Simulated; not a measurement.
**Geometry relaxation, with input and output: Zr5GeSi6O24 (part 3 of 3)**

The same run, continued: Zr5GeSi6O24 (defect cell, 36 atoms in the cell); DFT PBE, scalar-relativistic, plane waves, PAW, no spin polarisation; cutoff 420 eV, 2×2×2 k-mesh, Gaussian smearing of 0.02 eV. The structure derives from a Materials Project entry. It belongs to a series of runs on one base structure; here: Ge_Zr, charge +0, atoms relaxed at the host's cell.

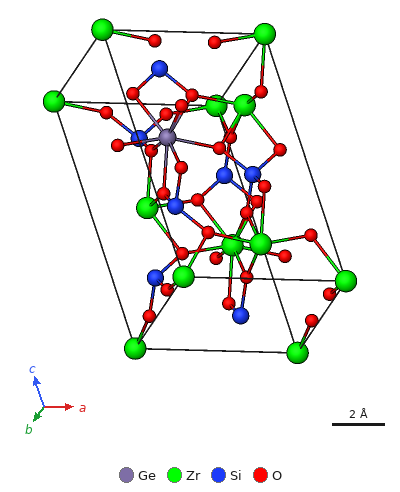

**Figure 1.** The geometry at step 4 of the log (ball-and-stick view of the cell of the calculation, seen at an oblique angle).

Trajectory as extended XYZ, continued:
```
36
Lattice="0.0000 6.6775 0.0000 -6.6775 0.0000 0.0000 3.3388 -3.3388 9.0352" Properties=species:S:1:pos:R:3:forces:R:3 step=2 energy=-42691.67008
Ge    0.0000    0.0000    6.0235    0.0000   0.0000   0.0000
Zr    0.0000    0.0000    0.0071    0.0000   0.0000  -0.1215
Zr   -3.3388    3.3388    3.0047    0.0000   0.0000   0.1215
Zr    0.0000    3.3388    1.5059    0.0000   0.0000   0.0000
Zr   -3.3388    0.0000    4.5167    0.0000   0.0000   0.1495
Zr    0.0000    3.3388    7.5303    0.0000   0.0000  -0.1495
Si   -3.3388    3.3388   -0.0446    0.0000   0.0000   0.1885
Si    0.0000    0.0000    3.0563    0.0000   0.0000  -0.1885
Si   -3.3388    3.3388    6.0235    0.0000   0.0000   0.0000
Si   -3.3388    0.0000    1.5059    0.0000   0.0000   0.0000
Si    0.0000    3.3388    4.5368    0.0000   0.0000  -0.5426
Si   -3.3388    0.0000    7.5101    0.0000   0.0000   0.5426
O     0.0000   -1.2273    7.9011    0.0000   0.2389  -0.1749
O     0.0000    5.4550    1.9606    0.0000  -0.1814  -0.1956
O    -3.3388    2.1129    4.9355    0.0000   0.0182  -0.0435
O    -2.1113    0.0000    0.4212   -0.0107   0.0000   0.0349
O     1.2241    3.3388    3.4445    0.1636   0.0000  -0.1558
O    -2.1008    0.0000    6.4206    0.3170   0.0000  -0.2031
O    -4.5662    0.0000    0.4212    0.0107   0.0000   0.0349
O    -1.2241    3.3388    3.4445   -0.1636   0.0000  -0.1558
O     2.1008    0.0000    6.4206   -0.3170   0.0000  -0.2031
O     0.0000    1.2225    1.9606    0.0000   0.1814  -0.1956
O    -3.3388    4.5646    4.9355    0.0000  -0.0182  -0.0435
O     0.0000    1.2273    7.9011    0.0000  -0.2389  -0.1749
O    -4.5612    3.3388    1.0511   -0.1814   0.0000   0.1956
O    -1.2273    0.0000    4.1459    0.2389   0.0000   0.1749
O     2.1129    3.3388    7.1115    0.0182   0.0000   0.0435
O    -3.3388    1.2274    2.5905    0.0000  -0.0107  -0.0349
O     0.0000    4.5768    5.6263    0.0000   0.3170   0.2031
O    -3.3388    1.2241    8.6025    0.0000   0.1636   0.1558
O    -3.3388    5.4501    2.5905    0.0000   0.0107  -0.0349
O     0.0000    2.1008    5.6263    0.0000  -0.3170   0.2031
O    -3.3388   -1.2241    8.6025    0.0000  -0.1636   0.1558
O     1.2273    0.0000    4.1459   -0.2389   0.0000   0.1749
O    -2.1129    3.3388    7.1115   -0.0182   0.0000   0.0435
O    -2.1163    3.3388    1.0511    0.1814   0.0000   0.1956
36
Lattice="0.0000 6.6775 0.0000 -6.6775 0.0000 0.0000 3.3388 -3.3388 9.0352" Properties=species:S:1:pos:R:3:forces:R:3 step=3 energy=-42691.70042
Ge    0.0000    0.0000    6.0235    0.0000   0.0000   0.0000
Zr    0.0000    0.0000    0.0044    0.0000   0.0000  -0.0191
Zr   -3.3388    3.3388    3.0073    0.0000   0.0000   0.0191
Zr    0.0000    3.3388    1.5059    0.0000   0.0000   0.0000
Zr   -3.3388    0.0000    4.5239    0.0000   0.0000   0.0806
Zr    0.0000    3.3388    7.5230    0.0000   0.0000  -0.0806
Si   -3.3388    3.3388   -0.0407    0.0000   0.0000   0.1495
Si    0.0000    0.0000    3.0524    0.0000   0.0000  -0.1495
Si   -3.3388    3.3388    6.0235    0.0000   0.0000   0.0000
Si   -3.3388    0.0000    1.5059    0.0000   0.0000   0.0000
Si    0.0000    3.3388    4.5238    0.0000   0.0000  -0.2047
Si   -3.3388    0.0000    7.5231    0.0000   0.0000   0.2047
O     0.0000   -1.2213    7.8950    0.0000   0.1279  -0.1110
O     0.0000    5.4527    1.9549    0.0000  -0.0247  -0.0630
O    -3.3388    2.1134    4.9354    0.0000   0.0175  -0.0270
O    -2.1121    0.0000    0.4203   -0.0001   0.0000   0.0099
O     1.2271    3.3388    3.4334    0.0237   0.0000  -0.0133
O    -2.0955    0.0000    6.4265    0.0690   0.0000  -0.0890
O    -4.5654    0.0000    0.4203    0.0001   0.0000   0.0099
O    -1.2271    3.3388    3.4334   -0.0237   0.0000  -0.0133
O     2.0955    0.0000    6.4265   -0.0690   0.0000  -0.0890
O     0.0000    1.2249    1.9549    0.0000   0.0247  -0.0630
O    -3.3388    4.5641    4.9354    0.0000  -0.0175  -0.0270
O     0.0000    1.2213    7.8950    0.0000  -0.1279  -0.1110
O    -4.5636    3.3388    1.0568   -0.0247   0.0000   0.0630
O    -1.2213    0.0000    4.1520    0.1279   0.0000   0.1110
O     2.1134    3.3388    7.1116    0.0175   0.0000   0.0270
O    -3.3388    1.2267    2.5915    0.0000  -0.0001  -0.0099
O     0.0000    4.5820    5.6205    0.0000   0.0690   0.0890
O    -3.3388    1.2271    8.6135    0.0000   0.0237   0.0133
O    -3.3388    5.4509    2.5915    0.0000   0.0001  -0.0099
O     0.0000    2.0955    5.6205    0.0000  -0.0690   0.0890
O    -3.3388   -1.2271    8.6135    0.0000  -0.0237   0.0133
O     1.2213    0.0000    4.1520   -0.1279   0.0000   0.1110
O    -2.1134    3.3388    7.1116   -0.0175   0.0000   0.0270
O    -2.1139    3.3388    1.0568    0.0247   0.0000   0.0630
36
Lattice="0.0000 6.6775 0.0000 -6.6775 0.0000 0.0000 3.3388 -3.3388 9.0352" Properties=species:S:1:pos:R:3:forces:R:3 step=4 energy=-42691.70714
Ge    0.0000    0.0000    6.0235    0.0000   0.0000   0.0000
Zr    0.0000    0.0000    0.0032    0.0000   0.0000   0.0024
Zr   -3.3388    3.3388    3.0086    0.0000   0.0000  -0.0024
Zr    0.0000    3.3388    1.5059    0.0000   0.0000   0.0000
Zr   -3.3388    0.0000    4.5284    0.0000   0.0000   0.0520
Zr    0.0000    3.3388    7.5186    0.0000   0.0000  -0.0520
Si   -3.3388    3.3388   -0.0384    0.0000   0.0000   0.0525
Si    0.0000    0.0000    3.0501    0.0000   0.0000  -0.0525
Si   -3.3388    3.3388    6.0235    0.0000   0.0000   0.0000
Si   -3.3388    0.0000    1.5059    0.0000   0.0000   0.0000
Si    0.0000    3.3388    4.5184    0.0000   0.0000   0.0046
Si   -3.3388    0.0000    7.5286    0.0000   0.0000  -0.0046
O     0.0000   -1.2152    7.8875    0.0000   0.0350  -0.0322
O     0.0000    5.4521    1.9517    0.0000   0.0292  -0.0019
O    -3.3388    2.1142    4.9346    0.0000   0.0133  -0.0157
O    -2.1125    0.0000    0.4197    0.0014   0.0000   0.0000
O     1.2282    3.3388    3.4299   -0.0219   0.0000   0.0173
O    -2.0938    0.0000    6.4271   -0.0592   0.0000  -0.0099
O    -4.5650    0.0000    0.4197   -0.0014   0.0000   0.0000
O    -1.2282    3.3388    3.4299    0.0219   0.0000   0.0173
O     2.0938    0.0000    6.4271    0.0592   0.0000  -0.0099
O     0.0000    1.2254    1.9517    0.0000  -0.0292  -0.0019
O    -3.3388    4.5633    4.9346    0.0000  -0.0133  -0.0157
O     0.0000    1.2152    7.8875    0.0000  -0.0350  -0.0322
O    -4.5642    3.3388    1.0600    0.0292   0.0000   0.0019
O    -1.2152    0.0000    4.1595    0.0350   0.0000   0.0322
O     2.1142    3.3388    7.1123    0.0133   0.0000   0.0157
O    -3.3388    1.2263    2.5920    0.0000   0.0014   0.0000
O     0.0000    4.5838    5.6198    0.0000  -0.0592   0.0099
O    -3.3388    1.2282    8.6170    0.0000  -0.0219  -0.0173
O    -3.3388    5.4512    2.5920    0.0000  -0.0014   0.0000
O     0.0000    2.0938    5.6198    0.0000   0.0592   0.0099
O    -3.3388   -1.2282    8.6170    0.0000   0.0219  -0.0173
O     1.2152    0.0000    4.1595   -0.0350   0.0000   0.0322
O    -2.1142    3.3388    7.1123   -0.0133   0.0000   0.0157
O    -2.1133    3.3388    1.0600   -0.0292   0.0000   0.0019
36
Lattice="0.0000 6.6775 0.0000 -6.6775 0.0000 0.0000 3.3388 -3.3388 9.0352" Properties=species:S:1:pos:R:3:forces:R:3 step=5 energy=-42691.70857
Ge    0.0000    0.0000    6.0235    0.0000   0.0000   0.0000
Zr    0.0000    0.0000    0.0024    0.0000   0.0000   0.0208
Zr   -3.3388    3.3388    3.0093    0.0000   0.0000  -0.0208
Zr    0.0000    3.3388    1.5059    0.0000   0.0000   0.0000
Zr   -3.3388    0.0000    4.5334    0.0000   0.0000  -0.0133
Zr    0.0000    3.3388    7.5135    0.0000   0.0000   0.0133
Si   -3.3388    3.3388   -0.0395    0.0000   0.0000   0.0165
Si    0.0000    0.0000    3.0512    0.0000   0.0000  -0.0165
Si   -3.3388    3.3388    6.0235    0.0000   0.0000   0.0000
Si   -3.3388    0.0000    1.5059    0.0000   0.0000   0.0000
Si    0.0000    3.3388    4.5173    0.0000   0.0000   0.0018
Si   -3.3388    0.0000    7.5297    0.0000   0.0000  -0.0018
O     0.0000   -1.2121    7.8809    0.0000   0.0069  -0.0016
O     0.0000    5.4534    1.9520    0.0000   0.0011   0.0045
O    -3.3388    2.1161    4.9330    0.0000  -0.0173  -0.0029
O    -2.1127    0.0000    0.4189   -0.0023   0.0000  -0.0017
O     1.2273    3.3388    3.4293    0.0053   0.0000  -0.0018
O    -2.0982    0.0000    6.4258    0.0069   0.0000  -0.0024
O    -4.5648    0.0000    0.4189    0.0023   0.0000  -0.0017
O    -1.2273    3.3388    3.4293   -0.0053   0.0000  -0.0018
O     2.0982    0.0000    6.4258   -0.0069   0.0000  -0.0024
O     0.0000    1.2242    1.9520    0.0000  -0.0011   0.0045
O    -3.3388    4.5614    4.9330    0.0000   0.0173  -0.0029
O     0.0000    1.2121    7.8809    0.0000  -0.0069  -0.0016
O    -4.5629    3.3388    1.0597    0.0011   0.0000  -0.0045
O    -1.2121    0.0000    4.1661    0.0069   0.0000   0.0016
O     2.1161    3.3388    7.1139   -0.0173   0.0000   0.0029
O    -3.3388    1.2261    2.5928    0.0000  -0.0023   0.0017
O     0.0000    4.5794    5.6211    0.0000   0.0069   0.0024
O    -3.3388    1.2273    8.6177    0.0000   0.0053   0.0018
O    -3.3388    5.4515    2.5928    0.0000   0.0023   0.0017
O     0.0000    2.0982    5.6211    0.0000  -0.0069   0.0024
O    -3.3388   -1.2273    8.6177    0.0000  -0.0053   0.0018
O     1.2121    0.0000    4.1661   -0.0069   0.0000   0.0016
O    -2.1161    3.3388    7.1139    0.0173   0.0000   0.0029
O    -2.1146    3.3388    1.0597   -0.0011   0.0000  -0.0045
```

This output came from the following input.

Input:
```yaml
crystal:
  lattice:
    - [0.0, 6.6775195375, 0.0]
    - [-6.6775195375, 0.0, 0.0]
    - [3.3387597687, -3.3387597687, 9.0352168343]
  atoms:
    - { symbol: Ge, position: [0.3333333333, 0.3333333333, 0.6666666667] }
    - { symbol: Zr, position: [0.0, 0.0, 0.0] }
    - { symbol: Zr, position: [0.6666666667, 0.6666666667, 0.3333333333] }
    - { symbol: Zr, position: [0.5833333333, 0.0833333333, 0.1666666667] }
    - { symbol: Zr, position: [0.25, 0.75, 0.5] }
    - { symbol: Zr, position: [0.9166666667, 0.4166666667, 0.8333333333] }
    - { symbol: Si, position: [0.5, 0.5, 0.0] }
    - { symbol: Si, position: [0.1666666667, 0.1666666667, 0.3333333333] }
    - { symbol: Si, position: [0.8333333333, 0.8333333333, 0.6666666667] }
    - { symbol: Si, position: [0.0833333333, 0.5833333333, 0.1666666667] }
    - { symbol: Si, position: [0.75, 0.25, 0.5] }
    - { symbol: Si, position: [0.4166666667, 0.9166666667, 0.8333333333] }
    - { symbol: O, position: [0.2561285, 0.4398883867, 0.8797767734] }
    - { symbol: O, position: [0.9227951667, 0.1065550534, 0.2131101067] }
    - { symbol: O, position: [0.5894618333, 0.77322172, 0.54644344] }
    - { symbol: O, position: [0.02322172, 0.3394618333, 0.04644344] }
    - { symbol: O, position: [0.6898883867, 0.0061285, 0.3797767734] }
    - { symbol: O, position: [0.3565550534, 0.6727951667, 0.7131101067] }
    - { symbol: O, position: [0.02322172, 0.7069816067, 0.04644344] }
    - { symbol: O, position: [0.6898883867, 0.3736482734, 0.3797767734] }
    - { symbol: O, position: [0.3565550534, 0.0403149401, 0.7131101067] }
    - { symbol: O, position: [0.2903149401, 0.1065550534, 0.2131101067] }
    - { symbol: O, position: [0.9569816067, 0.77322172, 0.54644344] }
    - { symbol: O, position: [0.6236482734, 0.4398883867, 0.8797767734] }
    - { symbol: O, position: [0.5601116133, 0.7438715, 0.1202232266] }
    - { symbol: O, position: [0.22677828, 0.4105381667, 0.45355656] }
    - { symbol: O, position: [0.8934449466, 0.0772048333, 0.7868898933] }
    - { symbol: O, position: [0.3272048333, 0.6434449466, 0.2868898933] }
    - { symbol: O, position: [0.9938715, 0.3101116133, 0.6202232266] }
    - { symbol: O, position: [0.6605381667, 0.97677828, 0.95355656] }
    - { symbol: O, position: [0.9596850599, 0.6434449466, 0.2868898933] }
    - { symbol: O, position: [0.6263517266, 0.3101116133, 0.6202232266] }
    - { symbol: O, position: [0.2930183933, 0.97677828, 0.95355656] }
    - { symbol: O, position: [0.22677828, 0.0430183933, 0.45355656] }
    - { symbol: O, position: [0.8934449466, 0.7096850599, 0.7868898933] }
    - { symbol: O, position: [0.5601116133, 0.3763517266, 0.1202232266] }
  host:
    lattice:
      - [-3.3387597687, 3.3387597687, 3.0117389448]
      - [3.3387597687, -3.3387597687, 3.0117389448]
      - [3.3387597687, 3.3387597687, -3.0117389448]
    atoms:
      - { symbol: Zr, position: [0.0, 0.0, 0.0] }
      - { symbol: Zr, position: [0.75, 0.25, 0.5] }
      - { symbol: Si, position: [0.5, 0.5, 0.0] }
      - { symbol: Si, position: [0.25, 0.75, 0.5] }
      - { symbol: O, position: [0.1359052734, 0.3196651601, 0.8162401133] }
      - { symbol: O, position: [0.0696651601, 0.7534250468, 0.6837598867] }
      - { symbol: O, position: [0.0696651601, 0.3859052734, 0.3162401133] }
      - { symbol: O, position: [0.5034250468, 0.3196651601, 0.1837598867] }
      - { symbol: O, position: [0.6803348399, 0.4965749532, 0.8162401133] }
      - { symbol: O, position: [0.6140947266, 0.9303348399, 0.6837598867] }
      - { symbol: O, position: [0.2465749532, 0.9303348399, 0.3162401133] }
      - { symbol: O, position: [0.6803348399, 0.8640947266, 0.1837598867] }
basis:
  ecutwfc: 420
  xc_grid: 2
kpoints:
  mp_grid: { grid: [2, 2, 2], shift: [0.0, 0.0, 0.0] }
hamiltonian:
  xc: pbe
scf:
  occupations: { method: gaussian, width: 0.02 }
output:
  forces: true
  stress: false
  eigenvalues: true
  charged_corrections: { defect_position: [0.33333333, 0.33333333, 0.66666667] }
relax:
  adjacent_minimum: "off"
  f_tol: 0.03
  max_steps: 40
```

Launched with:
```bash
dft run input.yaml --threads 8 --pin off --max-ram 16384MiB --backend cpu --events-out ev --progress --plain --runs-dir out
```

Results in brief:

- outcome: converged
- electrons treated: 242
- free energy: −42691.7086 eV
- Fermi energy: 8.109 eV
- gap on the k-point mesh: 1.35 eV
- final volume: 402.87 Å³
- largest force (length of the vector) at the end: 0.021 eV/Å
- hardware: 8 threads of Arm Neoverse V1, 24 GiB of memory available, shared host
- wall time: 14 s (CPU time 1.7 min)
- peak memory: 1.5 GiB
